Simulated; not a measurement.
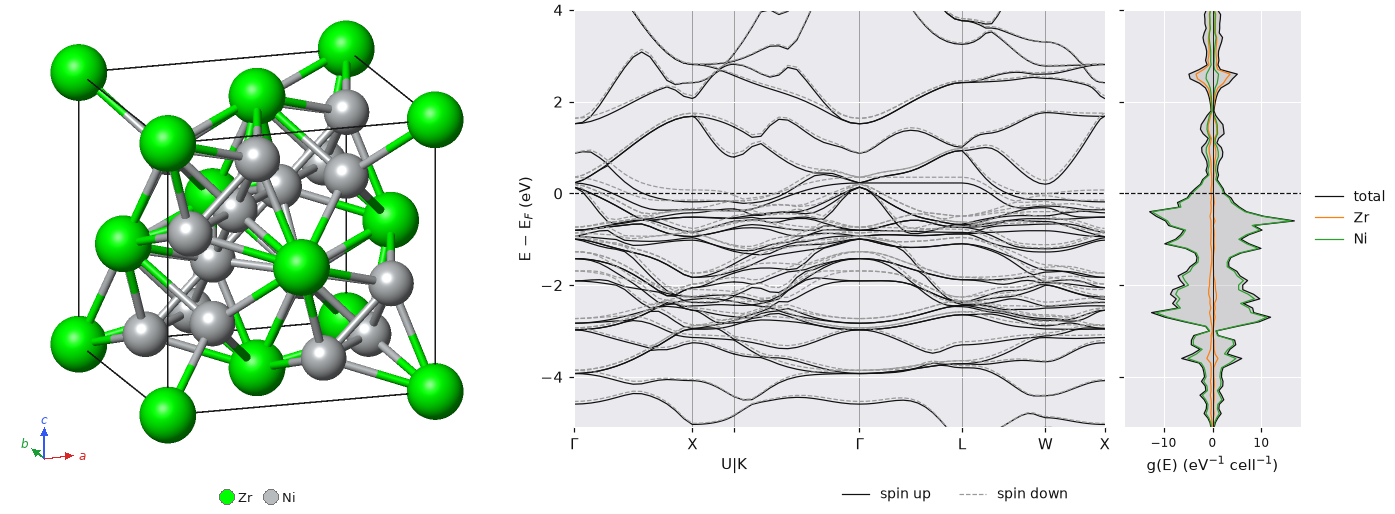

Band structure and density of states, beside the structure. Energies are counted from the Fermi level. The partial curves are projected on Löwdin-orthogonalised atomic shells. Spin-down states are drawn negative.

Calculation on ZrNi₅, space group F-43m (No. 216), 6 atoms in the cell; a = 4.74 Å, b = 4.74 Å, c = 4.74 Å, α = 60.00°, β = 60.00°, γ = 60.00°.

Method: DFT PBEsol, scalar-relativistic, plane waves, PAW, spin-polarised, 10×10×10 k mesh, 420 eV cutoff.

**Metal, semiconductor or insulator?**

A metal: 5 spin-up and 5 spin-down bands cross the Fermi level along this path.

**What do the unequal spin channels mean for the moment?**

The two spin channels differ: the cell has a net moment of 0.6 μB, with spin up in the majority.

**What is the density of states at the Fermi level?**

The density of states at the Fermi level isn't well fixed here: it changes fast, and within 0.3 eV it runs from 3 to 12 per eV and cell.

**Are there flat bands near the Fermi level?**

5 bands within 1.5 eV of the Fermi level are narrower than 0.3 eV along the path; they lie between −0.9 and −0.5 eV and signal localised states.

The cell is at −8 GPa in this functional.

Time and hardware: the PBEsol single point behind this (6 atoms in its input) took 5.2 min on one thread (processor not recorded). Launch command: `dft run input.yaml --threads 1 --pin off --max-ram 2560MiB --backend cpu --events-out ev --progress --plain --runs-dir out`. The program was a development build.
